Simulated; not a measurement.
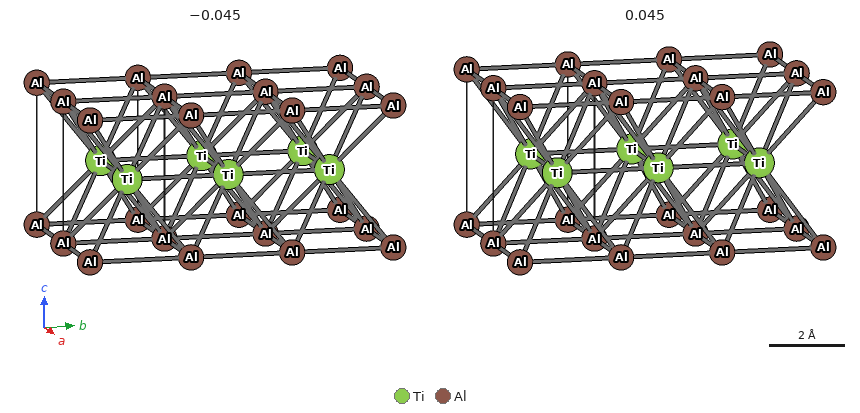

Solid TiAl (set up in P4/mmm), under strain along c alone (the other axes held, atoms fixed by symmetry), with energies (extrapolated to zero smearing) counted from the relaxed crystal, which is the row at zero. The picture shows the first and the last member. The picture is a ball-and-stick view of the cell of the calculation, repeated 2 × 3 × 1 with one cell outlined, seen slightly off an axis.

Computed with an electronic-structure code: DFT r2SCAN, scalar-relativistic, plane waves, PAW. Settings: plane-wave cutoff 500 eV; k-point mesh 18 × 18 × 14; occupations gaussian; smearing width 0.1 eV; no spin polarisation.

```tsv
strain	energy (meV/atom)	a (Å)	c (Å)
−0.045	19.67	2.810	3.883
−0.03	8.93	2.810	3.944
−0.015	2.34	2.810	4.005
0.0	0.00	2.810	4.066
0.015	?	?	?
0.03	8.09	2.810	4.188
0.045	17.85	2.810	4.249
```

### Estimate the missing row from the others, and compare with the calculation.

A parabola through three neighbouring rows (−0.015, 0.0, 0.03) gives, with Lagrange weights, (−0.3333)(2.34) + (1.0000)(0.00) + (0.3333)(8.09) = 1.92 meV/atom. The calculation gives 2.01 meV/atom (a = 2.810 Å, c = 4.127 Å). The estimate is 0.09 meV/atom too low. From the first member to the last: Al–Ti 2.778 → 2.909 Å.

The whole series:

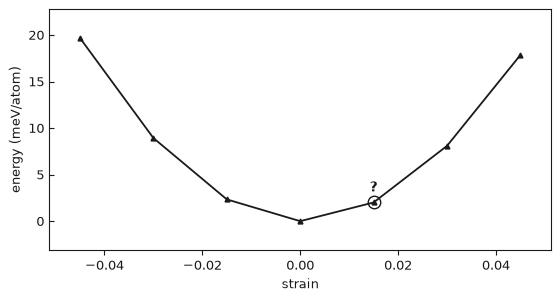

Whether another phase lies lower wasn't checked.

Timing: 7 of the runs behind this (r2SCAN single point; inputs of 2 atoms) took 25 to 31 s of wall time each (median 25 s), on one thread of Arm Neoverse V1. Launch command: `dft run input.yaml --threads 1 --pin off --max-ram 2560MiB --backend cpu --events-out ev --progress --plain --runs-dir out`. The hosts were shared, so the times are rough. The program was a development build.
